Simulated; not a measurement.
A series of calculations on TaN

Part 1: Vibrations

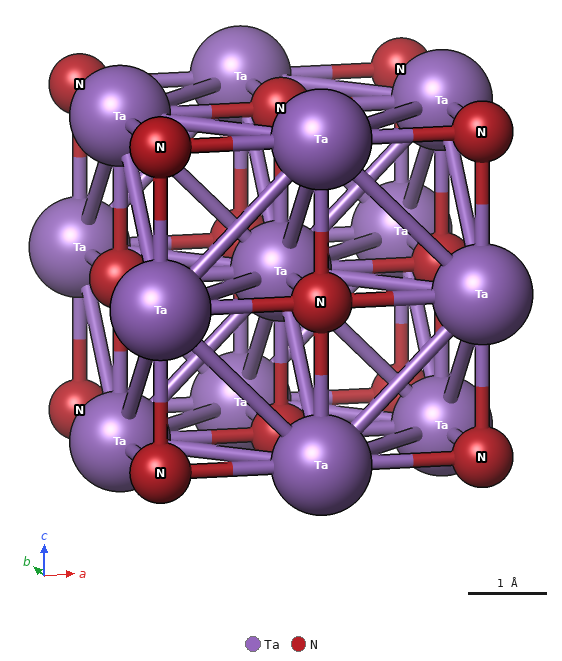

Lattice vibrations of solid TaN relaxed at 35 GPa, space group Fm-3m (No. 225), at the zone centre. The picture is a ball-and-stick view of the conventional cell (4 times the calculation's cell), seen slightly off an axis. Lengths and directions refer to the drawn axes.

All numbers below come from DFT PBE, scalar-relativistic, plane waves, PAW. Settings: plane-wave cutoff 420 eV; k-point mesh 16 × 16 × 16; occupations fermi dirac; smearing width 0.15 eV; target pressure 35 GPa; no spin polarisation.

The frequencies depend somewhat on the k-mesh and the smearing.

> Which optical modes does it have, at what frequencies, and is it stable there?

The calculation's cell holds 2 atoms, so there are 3 optical modes, in 1 level. The optical modes span T₁u. No level is unstable.

```
level  symmetry  frequency (cm⁻¹)         activity
    1       T₁u               494  infrared-active
```

The crystal is a metal, so free carriers screen the infrared response.

The displacement patterns (one member of each degenerate set):

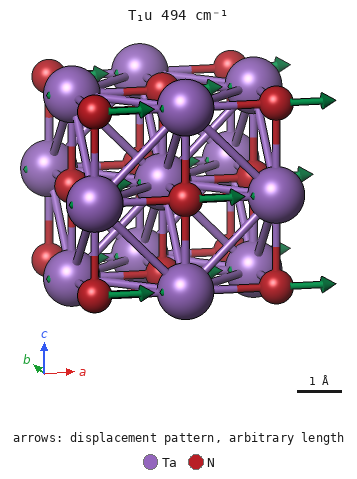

Part 2: One mode

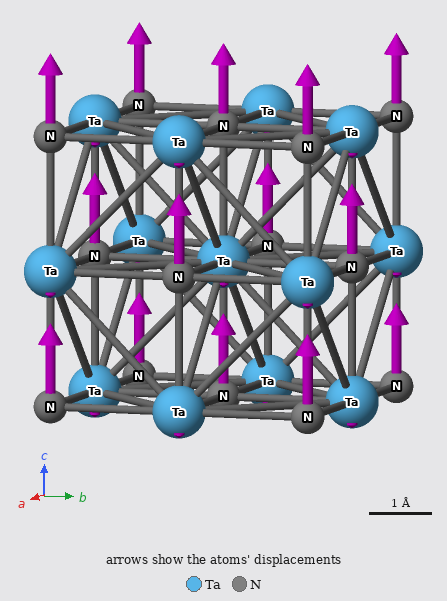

One vibrational mode of crystalline TaN at the zone centre. Displacements are drawn as purple arrows; their common scale and sign are arbitrary. A ball-and-stick model of the conventional cell (4 times the calculation's cell), seen slightly off an axis. Lengths and directions refer to the drawn axes.

Theory: DFT PBE, scalar-relativistic, plane waves, PAW. (plane-wave cutoff 420 eV; k-point mesh 16 × 16 × 16; occupations fermi dirac; smearing width 0.15 eV; no spin polarisation)

The frequencies depend somewhat on the k-mesh and the smearing.

Q: Give the symmetry, activity and frequency of this mode.

A: This is the T₁u mode (triply degenerate; one member of the set is drawn) at 382 cm⁻¹, the only optical level, infrared-active by symmetry. The N sublattice moves against the Ta sublattice, along c; it stretches the shortest N–Ta bonds (2.21 Å); the kinetic energy is shared as N 93 %, Ta 7 %. The crystal is a metal, so free carriers screen the infrared response.

Part 3: One mode

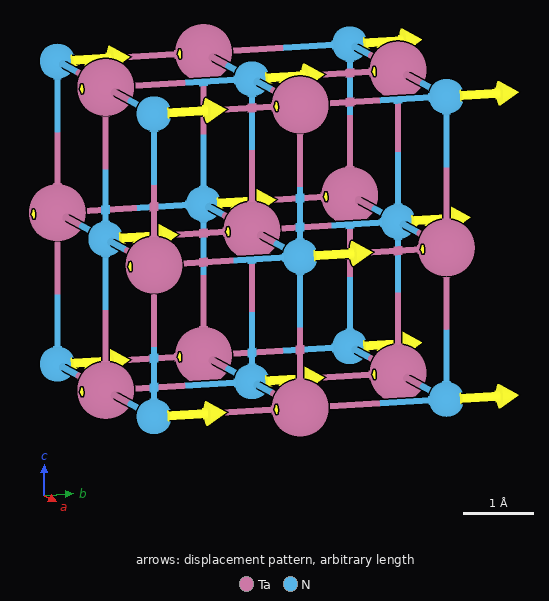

One vibrational mode of solid TaN at 1.02 times its rest volume at the zone centre. The yellow arrows give the relative displacements of the atoms. A ball-and-stick model of the conventional cell (4 times the calculation's cell), seen slightly off an axis. Lengths and directions refer to the drawn axes.

Computed with DFT PBE, scalar-relativistic, plane waves, PAW.

Input
```yaml
crystal:
  lattice:
    - [0.0, 2.2238343642, 2.2238343642]
    - [2.2238343642, 0.0, 2.2238343642]
    - [2.2238343642, 2.2238343642, 0.0]
  atoms:
    - { symbol: Ta, position: [0.5, 0.5, 0.5] }
    - { symbol: "N", position: [0.0, 0.0, 0.0] }
basis:
  ecutwfc: 420
kpoints:
  mp_grid: { grid: [16, 16, 16] }
hamiltonian:
  xc: pbe
scf:
  occupations: { method: fermi_dirac, width: 0.15 }
output:
  eigenvalues: true
phonons:
  method: dfpt
  eigenvectors: true
```

Command:
```bash
dft run input.yaml --threads 1 --pin off --max-ram 3072MiB --backend cpu --events-out ev --progress --plain --runs-dir out
```

The frequencies depend somewhat on the k-mesh and the smearing.

Question: Describe the mode and give its frequency.

Answer: This is the T₁u mode (triply degenerate; one member of the set is drawn) at 356 cm⁻¹, the only optical level, infrared-active by symmetry. The N sublattice moves against the Ta sublattice, along b; it stretches the shortest N–Ta bonds (2.22 Å); the kinetic energy is shared as N 93 %, Ta 7 %. The crystal is a metal, so free carriers screen the infrared response.

Part 4: Softest mode

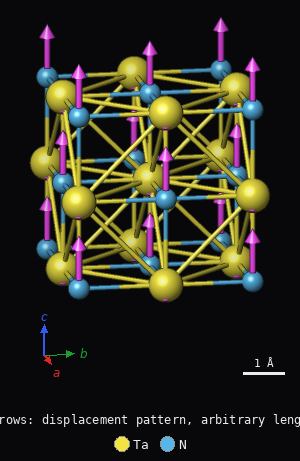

The lowest optical mode of solid TaN relaxed at 18 GPa, space group Fm-3m (No. 225), at the zone centre. Displacements are drawn as pink arrows; their common scale and sign are arbitrary. The picture is a ball-and-stick view of the conventional cell (4 times the calculation's cell), seen slightly off an axis. Lengths and directions refer to the drawn axes.

Level of theory: DFT PBE, scalar-relativistic, plane waves, PAW.

Input file:
```yaml
crystal:
  lattice:
    - [0.0, 2.1732875556, 2.1732875556]
    - [2.1732875556, 0.0, 2.1732875556]
    - [2.1732875556, 2.1732875556, 0.0]
  atoms:
    - { symbol: Ta, position: [0.5, 0.5, 0.5] }
    - { symbol: "N", position: [0.0, 0.0, 0.0] }
basis:
  ecutwfc: 420
kpoints:
  mp_grid: { grid: [16, 16, 16] }
hamiltonian:
  xc: pbe
scf:
  occupations: { method: fermi_dirac, width: 0.15 }
output:
  eigenvalues: true
phonons:
  method: dfpt
  eigenvectors: true
```

Launched with:
```bash
dft run input.yaml --threads 1 --pin off --max-ram 3072MiB --backend cpu --events-out ev --progress --plain --runs-dir out
```

The frequencies depend somewhat on the k-mesh and the smearing.

Is this crystal at a minimum with respect to the drawn distortion?

Answer. Yes: this softest mode has a real frequency, and so have all others here. That speaks for this wave vector alone: the rest of the zone wasn't checked in this run. This is the T₁u mode (triply degenerate; one member of the set is drawn) at 445 cm⁻¹, the only optical level, infrared-active by symmetry. The N sublattice moves against the Ta sublattice, along c; it stretches the shortest N–Ta bonds (2.17 Å); the kinetic energy is shared as N 93 %, Ta 7 %. The crystal is a metal, so free carriers screen the infrared response.

Part 5: Softest mode

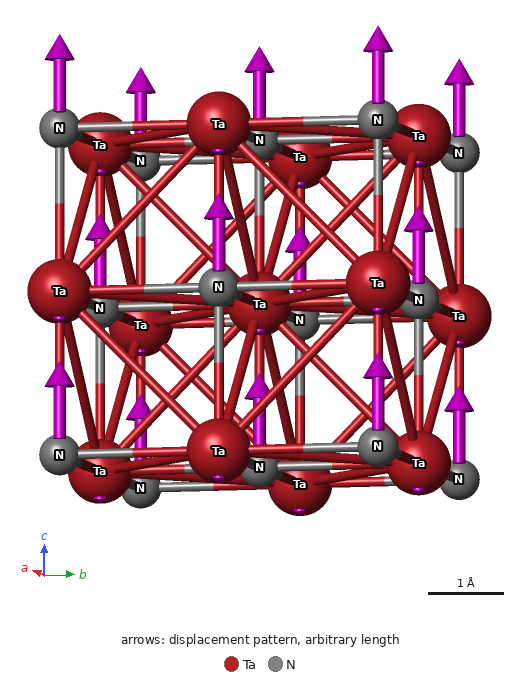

The lowest optical mode of solid TaN relaxed at 7 GPa, space group Fm-3m (No. 225), at the zone centre. The purple arrows give the relative displacements of the atoms. A ball-and-stick model of the conventional cell (4 times the calculation's cell), seen from a free direction. Lengths and directions refer to the drawn axes.

Computed with DFT PBE, scalar-relativistic, plane waves, PAW. (plane-wave cutoff 420 eV; k-point mesh 16 × 16 × 16; occupations fermi dirac; smearing width 0.15 eV; target pressure 7 GPa; no spin polarisation)

The frequencies depend somewhat on the k-mesh and the smearing.

Is this crystal at a minimum with respect to the drawn distortion?

Yes: this softest mode has a real frequency, and so have all others here. That speaks for this wave vector alone: the rest of the zone wasn't checked in this run. This is the T₁u mode (triply degenerate; one member of the set is drawn) at 408 cm⁻¹, the only optical level, infrared-active by symmetry. The N sublattice moves against the Ta sublattice, along c; it stretches the shortest N–Ta bonds (2.19 Å); the kinetic energy is shared as N 93 %, Ta 7 %. The crystal is a metal, so free carriers screen the infrared response.

Run times: 5 timed runs behind this (PBE phonon) took 30 to 36 s of wall time each (median 34 s), on one thread of AMD EPYC 7R43 (Zen 3). The hosts were shared, so the times are rough. The program was a development build.
